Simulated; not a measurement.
**In8Ga9As16 (cell with a defect): density, localisation and related maps**

Input file:

```
crystal:
  lattice:
    - [0.0, 8.4181630994, 5.9997409558]
    - [8.4181630994, 0.0, -5.9997409558]
    - [-8.4181630994, 0.0, -5.9997409558]
  atoms:
    - { symbol: In, position: [0.0, 0.25, 0.25] }
    - { symbol: In, position: [0.5072045, 0.0029981359, 0.0034819524] }
    - { symbol: In, position: [0.0, 0.5, 0.0] }
    - { symbol: In, position: [0.0, 0.0, 0.5] }
    - { symbol: In, position: [0.5, 0.75, 0.25] }
    - { symbol: In, position: [0.5, 0.25, 0.75] }
    - { symbol: In, position: [-0.0090246479, 0.7694914686, 0.7460127404] }
    - { symbol: In, position: [0.5, 0.5, 0.5] }
    - { symbol: Ga, position: [0.2466368375, 0.4974671326, 0.7542041292] }
    - { symbol: Ga, position: [0.75, 0.25, 0.5] }
    - { symbol: Ga, position: [0.2571948638, 0.7480269041, 0.5078376615] }
    - { symbol: Ga, position: [0.25, 0.25, 0.0] }
    - { symbol: Ga, position: [0.75, 0.0, 0.75] }
    - { symbol: Ga, position: [0.75, 0.5, 0.25] }
    - { symbol: Ga, position: [0.25, 0.0, 0.25] }
    - { symbol: Ga, position: [0.75, 0.75, 0.0] }
    - { symbol: As, position: [0.0, 0.9903642792, 0.2403642792] }
    - { symbol: As, position: [0.5002709317, 0.7375038272, 0.9892040199] }
    - { symbol: As, position: [0.0, 0.2403642792, 0.9903642792] }
    - { symbol: As, position: [-0.0010855854, 0.7512688602, 0.4929807029] }
    - { symbol: As, position: [0.5, 0.4903642792, 0.2403642792] }
    - { symbol: As, position: [0.4931048943, 0.9886981019, 0.7346537387] }
    - { symbol: As, position: [0.0053412883, 0.4849630954, 0.7366535536] }
    - { symbol: As, position: [0.5, 0.2403642792, 0.4903642792] }
    - { symbol: As, position: [0.25, 0.2596357208, 0.7596357208] }
    - { symbol: As, position: [0.75, 0.0096357208, 0.5096357208] }
    - { symbol: As, position: [0.2527778177, 0.5090862737, 0.5190557017] }
    - { symbol: As, position: [0.25, 0.0096357208, 0.0096357208] }
    - { symbol: As, position: [0.75, 0.7596357208, 0.7596357208] }
    - { symbol: As, position: [0.75, 0.2596357208, 0.2596357208] }
    - { symbol: As, position: [0.25, 0.7596357208, 0.2596357208] }
    - { symbol: As, position: [0.75, 0.5096357208, 0.0096357208] }
    - { symbol: Ga, position: [0.2558356561, 0.7463805175, 0.7580629957] }
basis:
  ecutwfc: 420
  xc_grid: 2
kpoints:
  mp_grid: { grid: [3, 3, 3], shift: [0.0, 0.0, 0.0] }
hamiltonian:
  xc: pbe
scf:
  occupations: { method: gaussian, width: 0.1 }
output:
  forces: true
  stress: false
  eigenvalues: true
  write_density: true
  write_potential: true
  elf: true
  volumetric_format: npy
relax:
  adjacent_minimum: "off"
  f_tol: 0.025
  max_steps: 45
```

Command:

```sh
dft run input.yaml --threads 4 --pin off --max-ram 10240MiB --backend cpu --events-out ev --progress --plain --runs-dir out
```

The fields are those of the run's last geometry, not of the input's.

Computed without spin polarisation.

Level of theory: DFT PBE, scalar-relativistic, plane waves, PAW.

Core electrons are frozen (PAW), and the valence fields are smoothed inside the atomic spheres.

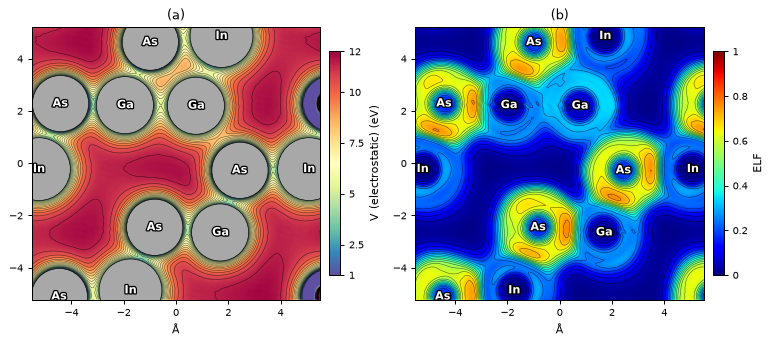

Figure 1. (a) electrostatic potential energy of an electron; (b) electron localisation function on the (11̄0) plane of the calculation cell. Grey discs cover the atomic cores in the potential map.

Read the bonding off the picture.

Answer. The plane passes through In, Ga and As nuclei. Ga–As (2.47 Å): the ELF peaks at about 0.75 between the atoms. In–As (2.59 Å): the ELF is about 0.55 at the midpoint. Ga–As (2.50 Å): the ELF peaks at about 0.75 between the atoms. Ga–As (2.60 Å): the ELF peaks at about 0.75 between the atoms. In–As (2.64 Å): the ELF peaks at about 0.75 between the atoms. The features right at Ga lie inside the PAW spheres, where the map follows smoothed inner orbitals and isn't to be read closely. Outside the cores the potential energy rises away from the atoms and is highest about 2.4 Å from the nearest atoms; its zero is arbitrary.

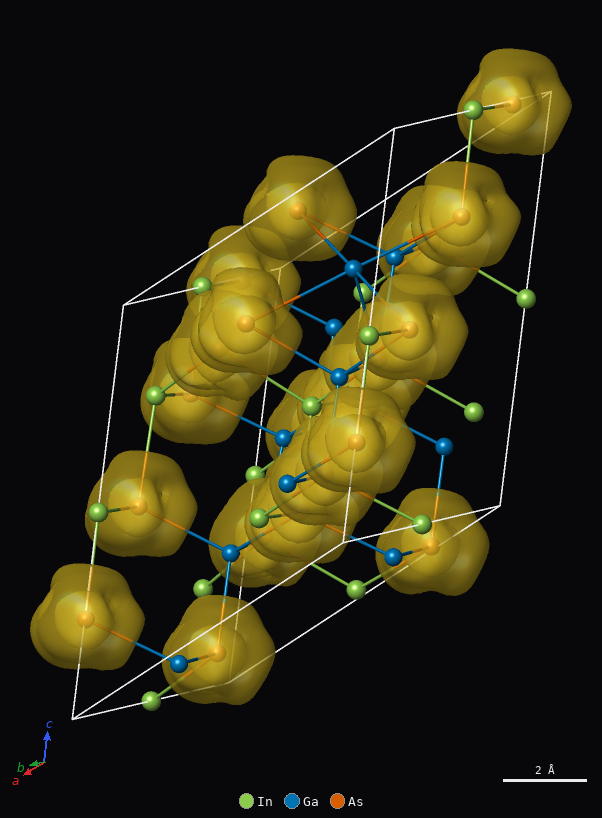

Figure 2. Isosurface of the electron localisation function at 0.6 (yellow), seen at an oblique angle. Core shells and regions of very low density are left out. Sticks mark near contacts.

What do the ELF domains correspond to?

Answer. The ELF exceeds this value in 16 regions on As in which the atom's valence shell and bonds are merged, counted in one cell of 33 atoms. Regions shared between cells count once.

Does the calculation make it a metal, or give it a gap?

Answer. It has no gap at the Fermi level in this calculation.

Run time: the PBE relaxation behind this (33 atoms in its input) took 14 min (wall time) on 4 threads of Arm Neoverse V1, with a peak memory of 5.6 GiB. The host was shared with other jobs. The program was a development build.
